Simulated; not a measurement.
# Bi$_{2}$Se$_{3}$: Wannier-function calculation

System: Bi$_{2}$Se$_{3}$ (R-3m, 5 atoms in the cell).
Method: DFT, PBE, plane waves, PAW, no spin polarisation.

The structure derives from an entry of the Crystallography Open Database. The geometry comes from this level: r2scan-rvv10.

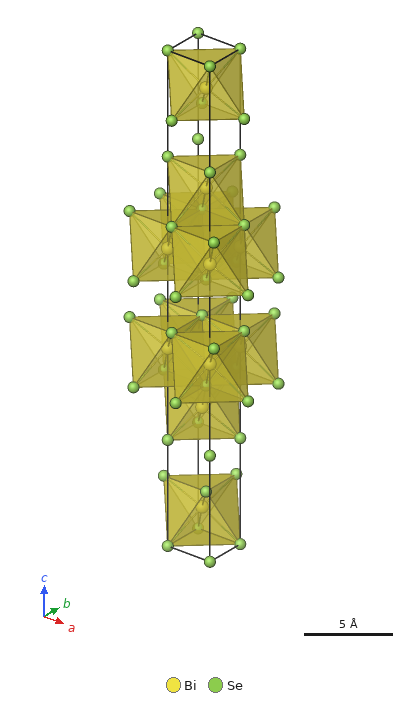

Figure 1. The structure as given in the input (polyhedral view of the cell 3 times as large as that of the calculation, set on its symmetry axes, seen slightly off an axis; polyhedra are completed across the faces of the cell).

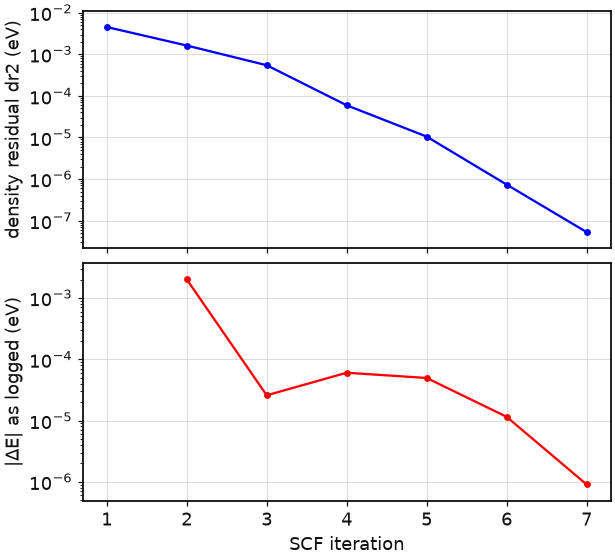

Figure 2. Convergence of the self-consistent field: density residual dr2 and size of the energy change against the SCF iteration. The residual falls at every step.

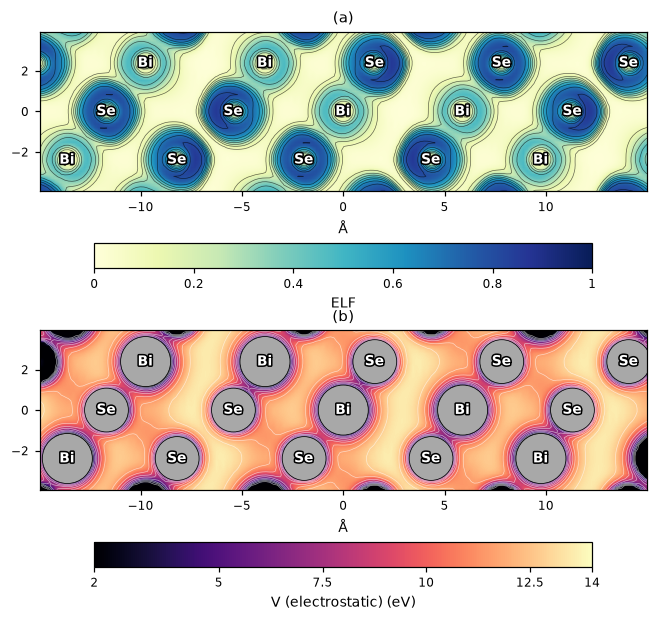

Figure 3. (a) ELF; (b) electrostatic potential energy of an electron on the (110) plane of the conventional cell. Grey discs, where drawn, cover atomic cores. Atoms in the plane: Bi and Se. Bi–Se (2.85 Å): the ELF peaks at about 0.80 in the valence shell of Se, 0.9 Å from its nucleus, and drops to about 0.35 between the two atoms. Bi–Se (3.07 Å): the ELF peaks at about 0.80 in the valence shell of Se, 0.8 Å from its nucleus, and drops to about 0.30 between the two atoms. The strong features right at Bi lie inside the PAW spheres (semicore, d or f shells) and say nothing about bonding. Outside the cores the potential energy rises away from the atoms and is highest about 2.3 Å from the nearest atoms; outside the discs it spans about 11 eV, and its zero is arbitrary. The plotted fields are those of the smooth pseudo-waves, so they aren't physical inside the PAW spheres.

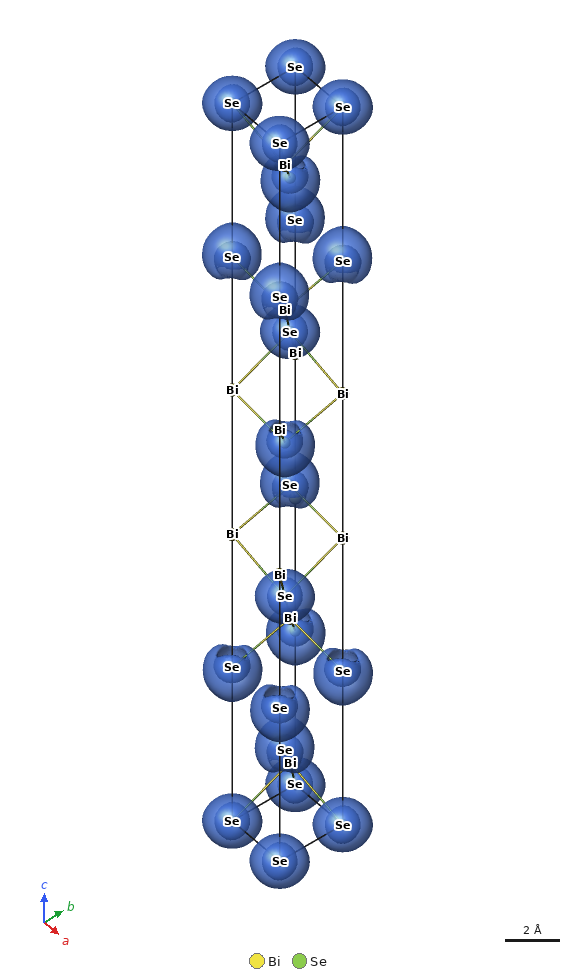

Figure 4. Isosurface of the ELF at 0.75 (blue), seen at an oblique angle. Only the valence region is drawn (cores and ρ < 0.01 e/Å³ removed). Sticks mark near contacts. The outline is the cell set on symmetry axes. Values along some short contacts: Bi–Se (2.85 Å): the ELF peaks at about 0.80 in the valence shell of Se, 0.9 Å from its nucleus, and drops to about 0.35 between the two atoms. Bi–Se (3.07 Å): the ELF peaks at about 0.80 in the valence shell of Se, 0.8 Å from its nucleus, and drops to about 0.30 between the two atoms.

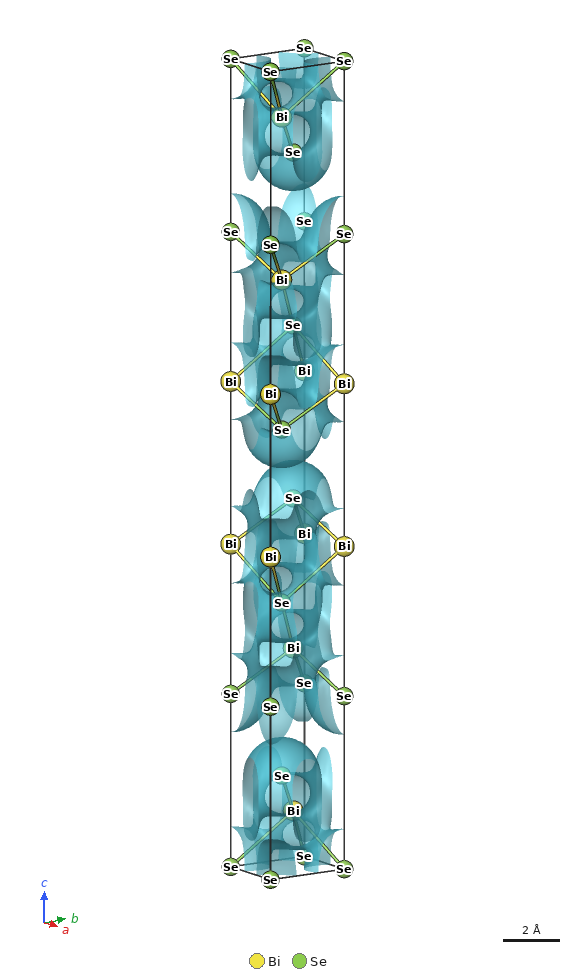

Figure 5. Isosurface of the valence electron density at 0.15 e/Å³ (cyan), seen slightly off an axis. Sticks mark near contacts. The outline is the cell set on symmetry axes. At this value the density is joined into sheets; it holds about 95 % of the electrons treated as valence (semicore included). On the grid the lowest density along these lines, outside the cores, is 0.33 e/Å³ (Bi–Se, 2.85 Å) and 0.22 e/Å³ (Bi–Se, 3.07 Å).

The input and output of the run follow.

The input
```yaml
crystal:
  lattice:
    - [2.0711634285, 1.195786763, 9.753411266]
    - [-2.0711634285, 1.195786763, 9.753411266]
    - [0.0, -2.391573526, 9.753411266]
  atoms:
    - { symbol: Bi, position: [0.3993469745, 0.3993469745, 0.3993469745] }
    - { symbol: Bi, position: [0.6006530255, 0.6006530255, 0.6006530255] }
    - { symbol: Se, position: [0.0, 0.0, 0.0] }
    - { symbol: Se, position: [0.2141084314, 0.2141084314, 0.2141084314] }
    - { symbol: Se, position: [0.7858915686, 0.7858915686, 0.7858915686] }
kpoints:
  mp_grid: { grid: [6, 6, 6] }
  band_path:
    path:
      - [[0.0, 0.0, 0.0], [0.5, 0.5, 0.5], [0.8233125159047, 0.1766874840953, 0.5]]
      - [[0.5, -0.1766874840953, 0.1766874840953], [0.5, 8.147404403152e-17, 1.079505111011e-17], [0.0, 0.0, 0.0], [0.3383437420476, -0.3383437420476, -5.724434924963e-18]]
      - [[0.6616562579524, 2.159010222021e-17, 0.3383437420476], [0.5, -9.217397106541e-17, 0.5], [0.0, 0.0, 0.0]]
    npoints: 10
hamiltonian:
  xc: pbe
scf:
  occupations: { method: fixed }
  n_extra_bands: 20
output:
  forces: false
  stress: false
  eigenvalues: true
  wannier:
    kmesh: [6, 6, 6]
    projections:
      - { species: Se, l: s, shell: 4 }
      - { species: Se, l: p, shell: 4 }
      - { species: Bi, l: s, shell: 6 }
      - { species: Bi, l: p, shell: 6 }
    minimise: true
    write_hr: true
    conv_tol: 1.0e-08
    max_iter: 1000
    disentanglement: { window: [-14.31, 19.39], frozen_window: [2.22, 12.54] }
  write_density: true
  write_potential: true
  elf: true
  volumetric_format: npy
```

File wannier.win
```
! dft wannier90 interface
! projections by site (counted from 0) and shell: 2 4S, 3 4S, 4 4S, 2 4P, 3 4P, 4 4P, 0 6S, 1 6S, 0 6P, 1 6P
! states of the run's bands (counted from 1): 1-61
num_bands = 61
num_wann  = 20
num_iter  = 2000
conv_tol = 1e-8
conv_window = 5
dis_win_min = -14.31
dis_win_max = 19.39
dis_froz_min = 2.22
dis_froz_max = 12.54
dis_num_iter = 10000
guiding_centres = true
write_hr = true

begin unit_cell_cart
Ang
       2.0711634285171616       1.1957867629900918              9.753411266
      -2.0711634285171616       1.1957867629900918              9.753411266
                      0.0      -2.3915735259801836              9.753411266
end unit_cell_cart

begin atoms_frac
Bi              0.3993469745             0.3993469745             0.3993469745
Bi              0.6006530255             0.6006530255             0.6006530255
Se                       0.0                      0.0                      0.0
Se              0.2141084314             0.2141084314             0.2141084314
Se              0.7858915686             0.7858915686             0.7858915686
end atoms_frac

mp_grid = 6 6 6
```

Launched with:
```bash
dft run input.yaml --threads 4 --pin off --max-ram 5529MiB --backend cpu --events-out ev --progress --plain --runs-dir out
```

What the program printed
```
basis.fft_grid_basis auto: the FFT boxes are laid along the combinations [[1, -1, 0], [0, 1, 0], [0, -1, 1]] of the cell's own vectors, 4.142, 10.042 and 4.142 Å long. The dense box has 30×72×30 points. Along the cell's own vectors, as sized, it would have 72×72×72, 5.76 times as many. Of the 12 symmetry operations that the crystal satisfies within crystal.symmetry.tolerance (time reversal apart; of a slab, those that keep its plane) the dense box along the cell's own vectors carries 12, and the one as laid loses 8 of those. basis.fft_grid_basis: typed keeps the cell's own vectors: state it where this run's energies or levels are differenced outside the engine with another run's, or held beside a run that keeps those vectors. Those combinations have planes normal to reciprocal vector 3, as the cell's own vectors have. Each planar average written beside output.write_density, output.write_potential has a row for each plane of the box: 30. The volumetric files lie along those combinations, not along the cell's own vectors: a cube or XSF file states them, and fields.json those of NumPy files.
scf.n_extra_bands = 20 over 39 filled bands (N_el = 78.0): the run solves 59 bands
Engine: dft, aarch64-unknown-linux-gnu
Pseudopotentials: kind: paw
Pseudopotential: Bi, paw, valence charge 15, recommended cutoff 420 eV (normal), Bi.paw
Pseudopotential: Se, paw, valence charge 16, recommended cutoff 420 eV (normal), Se.paw
Functional definition: PBE
  parameter kappa = 0.804
  parameter beta = 0.06672455060314922
  exchange = pbe_x(kappa = kappa, mu = beta*pi^2/3)
  correlation = pbe_c(beta = beta)
Crystal: 5 atoms, lattice volume = 144.936 Å³
Basis set: ecut = 420 eV, 2787 PW (Γ), FFT grids on a1−a2, a2, −a2+a3
Bands: 59, of which v1, the nominal top of the filled ones, is band 39 counted from 1 (38 counted from 0)
Symmetry: 12 space group operations
Space group: R-3m (ITA 166), of the structure as read, at distance tolerance 5.3e-5 Å
k-points: 32 of 216
Non-local potential: Bi, projectors of the file, l = 0: 2, l = 1: 2, l = 2: 2, l = 3: 2
Non-local potential: Se, projectors of the file, l = 0: 2, l = 1: 2, l = 2: 3, l = 3: 1
PAW form: soft (Blöchl's): semilocal exchange-correlation on the pseudo side does not see the compensation charge
PAW one-centre angular grid: Bi, 590 points (default); XC on 64 Gauss nodes
PAW one-centre angular grid: Se, 590 points (default); XC on 64 Gauss nodes
Initial density: superposition of atomic densities (neutral atoms: chi_scale 0, normalization atom), corrected by the library's trained network
Initial wavefunctions: pseudopotential atomic-orbital guess
Functional: x = pbe(κ = 0.804, μ = 0.2195149727645171), c = pbe(β = 0.06672455060314922)
SCF iter   1: F=—  HF=-41202.246643 eV  |F-HF|=—  |Δ(HF+E_count)|=         —  Δρ=1.34e-3  dr2=4.54e-3  ethr=1.77e-3  ⟨swp⟩=4.9  Hψ=6132  notcnv=0  defer=563
preconditioner: auto → Resta (q_TF=auto, 2.461 Å⁻¹)  ε∞=2.5  [insulator: Δε(μ)=0.337 eV  Ē_g=13.386 eV  n_scr=42 (ndim 8)  ℏωp=16.3 eV  f_vac=0.047  ε∞_Penn≈2.5]
SCF iter   2: F=—  HF=-41202.244637 eV  |F-HF|=—  |Δ(HF+E_count)|=   2.01e-3  Δρ=6.87e-4  dr2=1.63e-3  ethr=5.82e-6  ⟨swp⟩=2.6  Hψ=3036  notcnv=0  defer=573
SCF iter   3: F=—  HF=-41202.244663 eV  |F-HF|=—  |Δ(HF+E_count)|=   2.58e-5  Δρ=3.95e-4  dr2=5.47e-4  ethr=2.08e-6  ⟨swp⟩=2.0  Hψ=1713  notcnv=0  defer=573
SCF iter   4: F=—  HF=-41202.244723 eV  |F-HF|=—  |Δ(HF+E_count)|=   6.03e-5  Δρ=1.93e-4  dr2=5.95e-5  ethr=7.01e-7  ⟨swp⟩=1.8  Hψ=1568  notcnv=0  defer=538
SCF iter   5: F=—  HF=-41202.244773 eV  |F-HF|=—  |Δ(HF+E_count)|=   4.95e-5  Δρ=7.91e-5  dr2=1.05e-5  ethr=7.62e-8  ⟨swp⟩=2.0  Hψ=1852  notcnv=0  defer=447
SCF iter   6: F=—  HF=-41202.244784 eV  |F-HF|=—  |Δ(HF+E_count)|=   1.15e-5  Δρ=2.07e-5  dr2=7.36e-7  ethr=1.34e-8  ⟨swp⟩=2.0  Hψ=2395  notcnv=0  defer=464
SCF iter   7: F=-41202.244785 eV  HF=-41202.244785 eV  |F-HF|=1.09e-7  |Δ(HF+E_count)|=   9.05e-7  Δρ=5.90e-6  dr2=5.30e-8  ethr=1.28e-10  ⟨swp⟩=13.8  Hψ=12458  notcnv=0
SCF 1 converged in 7 iterations: F = -41202.244785 eV  dr2 = 5.30e-8
  greatest PAW one-centre occupation: 1.000 electrons in one spin orbital (limit 2), on the Se atom at site 4 (counted from 0), in its partial waves of l = 2
NSCF: frozen V_eff on 73 k-points
NSCF: frozen V_eff on 35 k-points
the Wannier pass solved 35 of the 216 points of its mesh, and has the states at the others by symmetry: states obtained by the crystal's operations at points that were solved too leave a residual of 4.31e-13 eV (read by the count's bands and the next), within 8.33e-6 eV
NSCF: frozen V_eff on 35 k-points
the Wannier pass solved 35 of the 216 points of its mesh, and has the states at the others by symmetry: states obtained by the crystal's operations at points that were solved too leave a residual of 4.94e-13 eV (read by the count's bands and the next), within 8.33e-6 eV
SCF converged after 7 iterations
Free energy (F): -41202.244785 eV
Harris-Foulkes:  -41202.244785 eV  (|F-HF|=1.09e-7)
Internal energy: -41202.244785 eV  (E = F + TS)
E sigma→0 (E₀):  -41202.244785 eV
Fermi energy:    8.655373 eV
--- Per-component energies (eV) ---
  E_band       = -1362.201102
  E_kinetic    = 957.477728
  E_local      = -10566.292672  (includes V_loc(G=0)·N_el)
  E_nonlocal   = -663.313362
  E_hartree    = 4704.575428
  E_xc         = -616.803248
  E_vxc        = -584.593067  (∫ρ·V_xc dr)
  E_paw        = -27059.105165  (= ΣΔE_a)
  E_vpaw       = 85.375566  (= ΣTr[D̂ρ^β])
  E_aug_tail   = -0.002606  (compensation charges beyond the density's cutoff)
  E_ewald      = -7958.780889
  E_smearing   = -0.000000  (= −TS)
  E_closure    = -0.000000  (closes the sum)
  Σ components = -41202.244785   (vs F -41202.244785, Δ=0.00e0)
--- Band table (eV; the first three rows and the last of 32) ---
  k-point 0: bands = ["-38.5871", "-38.5871", "-38.5869", "-38.5869", "-38.5812", "-38.5812", "-38.5809", "-38.5809", "-38.5782", "-38.5782", "-38.4869", "-38.4783", "-38.4783", "-38.4471", "-38.4471", "-14.3716", "-14.3716", "-14.3698", "-14.3698", "-14.3602", "-14.3577", "-14.3495", "-14.3495", "-14.3469", "-14.3469", "-5.6239", "-4.9539", "-4.0218", "-0.8001", "0.0582", "6.6452", "6.6590", "6.8984", "6.8984", "6.9821", "6.9821", "7.5500", "7.5500", "8.6554", "9.0033", "10.2165", "10.2165", "10.8815", "11.4536", "11.4536", "14.6257", "15.7008", "15.7579", "15.7579", "15.9648", "16.7084", "16.7084", "17.4226", "17.5248", "17.5248", "18.0726", "18.4937", "19.7341", "19.7341"]
  k-point 1: bands = ["-38.5870", "-38.5870", "-38.5869", "-38.5869", "-38.5813", "-38.5812", "-38.5810", "-38.5809", "-38.5782", "-38.5781", "-38.4868", "-38.4783", "-38.4783", "-38.4471", "-38.4470", "-14.3754", "-14.3729", "-14.3654", "-14.3636", "-14.3568", "-14.3543", "-14.3525", "-14.3503", "-14.3498", "-14.3468", "-5.3743", "-4.7380", "-3.8858", "-0.9481", "-0.2478", "5.4141", "5.6288", "6.1251", "6.2709", "6.8251", "7.4877", "7.4881", "7.6607", "8.0576", "10.0727", "10.5515", "10.8128", "10.9767", "11.5783", "12.1466", "13.9611", "14.8492", "16.0810", "16.1830", "16.5442", "16.7939", "17.0910", "17.5751", "18.5430", "18.6216", "19.0035", "19.3126", "19.5276", "19.7264"]
  k-point 2: bands = ["-38.5870", "-38.5869", "-38.5869", "-38.5868", "-38.5813", "-38.5812", "-38.5810", "-38.5809", "-38.5781", "-38.5781", "-38.4868", "-38.4784", "-38.4783", "-38.4471", "-38.4470", "-14.3852", "-14.3811", "-14.3614", "-14.3577", "-14.3569", "-14.3547", "-14.3462", "-14.3462", "-14.3441", "-14.3432", "-4.6765", "-4.2004", "-3.6153", "-1.5276", "-0.9959", "3.9850", "5.0486", "5.4426", "5.6728", "6.1294", "6.4278", "7.2953", "7.5174", "8.1335", "9.7907", "10.8809", "11.1158", "11.8012", "12.4363", "13.0258", "13.2130", "15.2996", "15.9662", "17.3566", "17.4541", "17.6346", "17.8552", "18.5096", "19.4046", "19.5909", "19.7031", "19.9140", "20.3724", "21.3236"]
  k-point 31: bands = ["-38.5871", "-38.5871", "-38.5869", "-38.5869", "-38.5812", "-38.5812", "-38.5809", "-38.5809", "-38.5782", "-38.5782", "-38.4869", "-38.4783", "-38.4783", "-38.4471", "-38.4471", "-14.3716", "-14.3716", "-14.3698", "-14.3698", "-14.3601", "-14.3578", "-14.3496", "-14.3496", "-14.3468", "-14.3468", "-5.5167", "-5.1886", "-3.8081", "-1.1368", "0.3524", "6.1241", "6.8262", "6.8262", "7.1501", "7.1501", "7.2779", "7.4226", "7.4226", "8.2646", "9.3185", "10.4395", "10.4395", "10.8312", "11.2045", "11.2045", "14.5959", "15.5135", "15.5135", "15.7873", "15.9852", "17.1772", "17.6303", "17.6303", "17.7100", "17.9721", "17.9721", "18.5222", "18.7715", "18.7715"]
Wannier search: line search 1 of at most 1000: gauge-dependent spread (as the search counts it) 12.1103727 Å², largest recent change 2.2e0 Å² and fall left 1.9e-3 Å² against conv_tol 1.0e-8 Å², 0 stops escaped
WARN: [file] 932 periodic images of 904 elements of H(R) lie 4.88e-4 to 1.95e-3 Å beyond their element's nearest image, near the 9.77e-4 Å window within which an element is shared among its images; whether they share it moves the interpolated H(k) by 8.2e-3 eV (Frobenius norm, root mean square over the Brillouin zone); at the model's own mesh points H(k) does not change
```

Results in brief

| quantity | value |
| --- | --- |
| outcome | converged |
| space group (tolerance 0.01 Å) | R-3m (166) |
| electrons treated | 78 |
| free energy | −41202.2448 eV |
| total spread of the Wannier functions | 36.556 Å² |
| Fermi energy | 8.655 eV |
| gap on the k-point mesh | 0.35 eV |
| hardware | 4 threads of Arm Neoverse V2, 24 GiB of memory available, shared host |
| wall time | 32 s (CPU time 1.9 min) |
| peak memory | 1.3 GiB |

Remarks

Settings noted for this run: windows. Spin–orbit coupling is left out, which matters for Bi.
